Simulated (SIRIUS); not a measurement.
System: zincblende GaSb, space group F-43m, 2 atoms in the primitive cell. The cell is scaled uniformly. Computed with SIRIUS 7.12.0: PBEsol, all-electron FP-LAPW, no spin polarisation, no spin-orbit coupling, 8×8×8 k mesh, Fermi-Dirac smearing of 0.05 eV.

At a = 6.159 Å the lowest conduction levels at the points plotted lie −0.16 eV (Γ), 0.31 eV (L), 0.87 eV (X) and 1.36 eV (K) above the valence top at Γ.

### How does each level move from a = 5.993 Å to a = 6.238 Å?

Γ falls by 0.85 eV, L falls by 0.24 eV, X rises by 0.13 eV and K rises by 0.11 eV. Straight lines against ln V have slopes of −7.1 eV at Γ, −2.1 eV at L, +1.1 eV at X and +0.8 eV at K. The gap at Γ closes near a = 6.113 Å, by interpolation; on the side of negative values the bands are inverted.

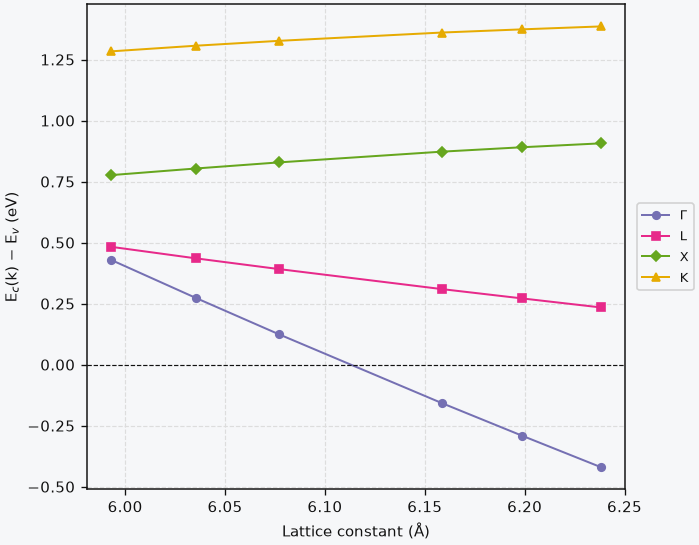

Lowest conduction level at each named k point, counted from the valence-band top at Γ. A negative value at Γ means that the s-like level, then filled, lies under the p-like triplet: the bands are inverted and there is no gap.

| cell | Γ (eV) | L (eV) | X (eV) | K (eV) |
| --- | --- | --- | --- | --- |
| a = 5.993 Å | 0.43 | 0.48 | 0.78 | 1.28 |
| a = 6.035 Å | 0.27 | 0.44 | 0.80 | 1.31 |
| a = 6.077 Å | 0.12 | 0.39 | 0.83 | 1.33 |
| a = 6.159 Å | −0.16 | 0.31 | 0.87 | 1.36 |
| a = 6.199 Å | −0.29 | 0.27 | 0.89 | 1.37 |
| a = 6.238 Å | −0.42 | 0.24 | 0.91 | 1.39 |

Spin-orbit coupling is left out, which matters for Sb. LDA, GGA and most meta-GGA functionals understate gaps. Measured GaSb has a positive gap at its own volume; this functional understates it.

Cost: 6 timed runs behind this (PBEsol equation of state; inputs of 2 atoms) took 43 to 50 s of wall time each (median 44 s), on one thread of Intel Xeon 6975P-C (Granite Rapids). The hosts were shared, so the times are rough.
